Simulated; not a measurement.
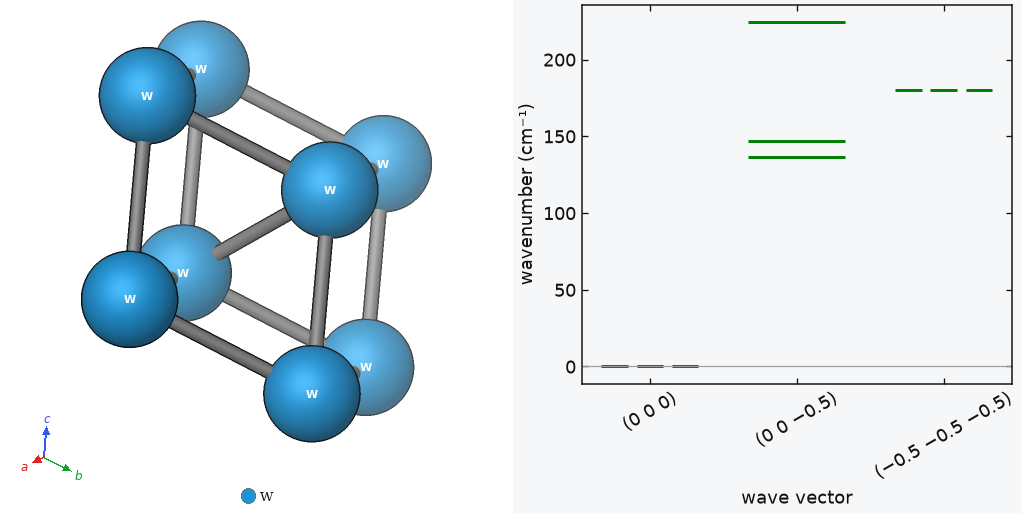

Plotted: phonon frequencies at several wave vectors (in fractions of the reciprocal vectors of the given cell) for W, space group Im-3m (No. 229). Imaginary frequencies are drawn as negative. The cell is drawn beside the plot.

Starting cell:
```xyz
1
Lattice="-1.5812 1.5812 1.5812 1.5812 -1.5812 1.5812 1.5812 1.5812 -1.5812" Properties=species:S:1:pos:R:3 pbc="T T T"
W     0.0000    0.0000    0.0000
```

Method: harmonic phonon frequencies at the irreducible points of a q mesh with atoms at rest in the given cell, q in fractions of the reciprocal cell vectors, no long-range term at q = 0, imaginary frequencies are negative, the first points where there are many; plane waves with PAW datasets. Level: PBE, no spin polarisation.

| setting | value |
| --- | --- |
| wave cutoff | 420 eV |
| k mesh | 20×20×20 |
| occupations | Fermi–Dirac |
| smearing width | 0.15 eV |
| volume relative to the relaxed cell | 0.98 |
| phonon method | linear response |
| q mesh | 2×2×2 |

Question: What do the frequencies say about stability?

Answer: No frequency is imaginary, so the structure is stable to these displacements at the wave vectors computed.

Question: Where does the highest mode lie?

Answer: The highest mode among the wave vectors computed lies at 224.5 cm⁻¹, at (0 0 −0.5).

Keep in mind: levels loosely converged; metal sensitive to the k mesh.

The computed values:

```tsv
at	frequency (cm⁻¹)
(0 0 0)	0.0
(0 0 0)	0.0
(0 0 0)	0.0
(0 0 -0.5)	136.2
(0 0 -0.5)	146.9
(0 0 -0.5)	224.5
(-0.5 -0.5 -0.5)	180.1
(-0.5 -0.5 -0.5)	180.1
(-0.5 -0.5 -0.5)	180.1
```

Time and hardware: a run of the PBE phonon calculation behind this took 77 s of wall time on one thread of Arm Neoverse V1, with a peak memory of 1.1 GiB. The command was `dft run input.yaml --threads 1 --pin off --max-ram 3072MiB --backend cpu --events-out ev --progress --plain --runs-dir out`. The host was shared, and the program was a development build.
